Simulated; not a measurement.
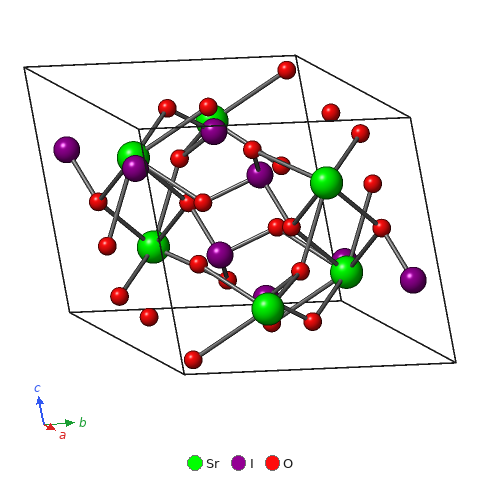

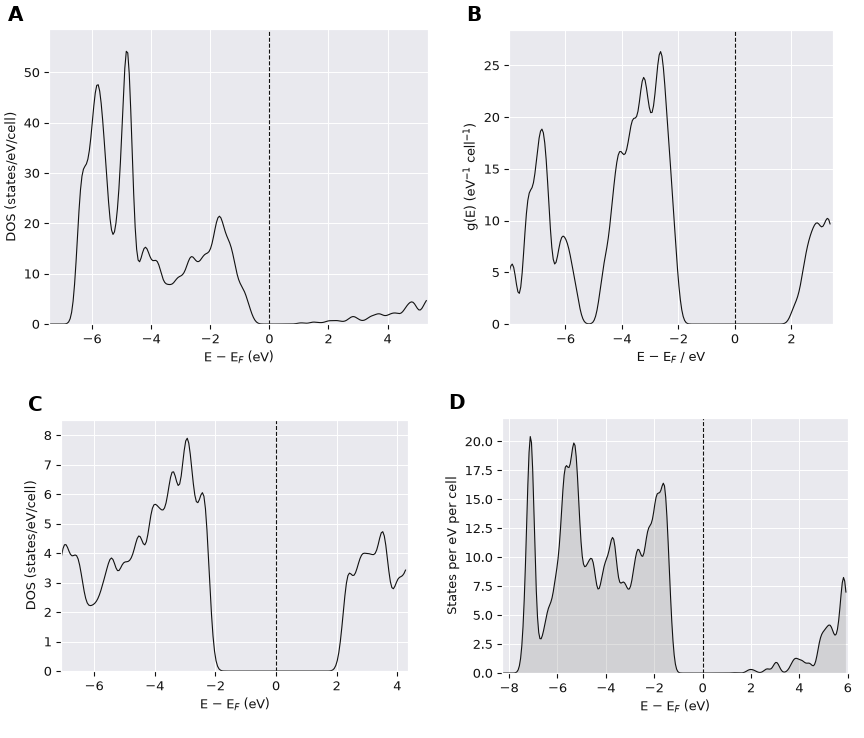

The first picture shows a structure, the second four computed total densities of states of different materials (energies from the Fermi level, put mid-gap where there is a gap; curves built from the levels of the k mesh are broadened by Gaussians of 0.3 to 0.4 eV). The structure was calculated with DFT, r2SCAN, plane waves, PAW, no spin polarisation.

**Which plot belongs to the structure shown?**

B. The structure is SrI$_{2}$O$_{6}$, space group C2/c, 18 atoms in the cell, and the calculation gives a gap of 4.0 eV. The others: A is MgZn$_{7}$O$_{8}$, space group P3m1 (No. 156), 16 atoms in the cell (PBE, gap 1.1 eV); C is ScAl$_{3}$N$_{4}$, space group Pm (No. 6), 8 atoms in the cell (r2SCAN, gap 4.2 eV); D is ZnGa$_{2}$O$_{4}$, space group Fd-3m (No. 227), 14 atoms in the cell (PBE+SOC, gap 2.6 eV).

Cost: 4 timed runs behind this (inputs of 8 to 18 atoms) took 8.5 to 17 s of wall time each, on 2 to 4 threads of AMD EPYC 7R13 (Zen 3), plus one NVIDIA H100 GPU for 3 of the runs. The hosts were shared, so the times are rough. The program was a development build.
